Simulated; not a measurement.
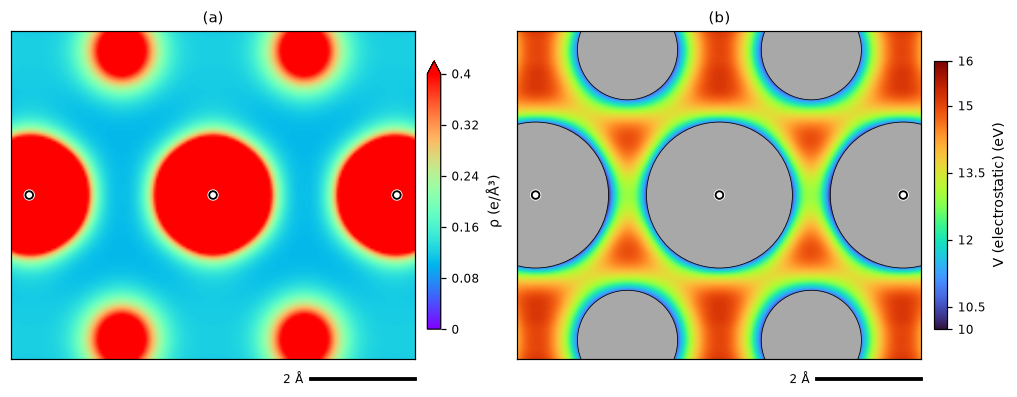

*Tb. (a) valence charge density (pseudo); (b) electrostatic potential energy of an electron on the (100) plane of the conventional cell. Circles mark the nuclei in the plane (Tb). Grey discs cover the atomic cores in the potential map.*

Space group P6₃/mmc; the SCF solution may not be the lowest one; no Hubbard U on the f states and no spin–orbit coupling; the program warned that an open shell was started evenly filled; spin-polarised.

Level of theory: Kohn-Sham DFT of a periodic cell, PBEsol, built-in PAW.

Core electrons are frozen (PAW), and the valence fields are smoothed inside the atomic spheres.

```
Tb
1.0
     3.52749    0.00000    0.00000
    -1.76374    3.05490    0.00000
     0.00000    0.00000    5.57737
Tb
2
Direct
  0.66667 0.33333 0.75000
  0.33333 0.66667 0.25000
```

What does the map show?

- Atoms in the plane: Tb.
- Tb–Tb (3.53 Å): ρ at the midpoint is about 0.11 e/Å³.
- Between the atoms the lowest density in this plane is 0.1 e/Å³.
- Outside the cores the potential energy rises away from the atoms and is highest about 2.1 Å from the nearest atoms; its zero is arbitrary.

Which magnetic arrangement did the calculation end in?

Parallel moments (a ferromagnetic arrangement) in this solution; site moments Tb: +5.9 μB (×2) in one cell of 2 atoms.

A run of the PBEsol single point behind this (2 atoms in its input) took 50 s of wall time on one thread of Intel Xeon at 2.3 GHz, with a peak memory of 0.43 GiB. Launch command: `dft run input.yaml --threads 1 --pin off --max-ram 3584MiB --backend cpu --events-out ev --progress --plain --runs-dir out`. The host was shared, so the time is rough. The program was a development build.
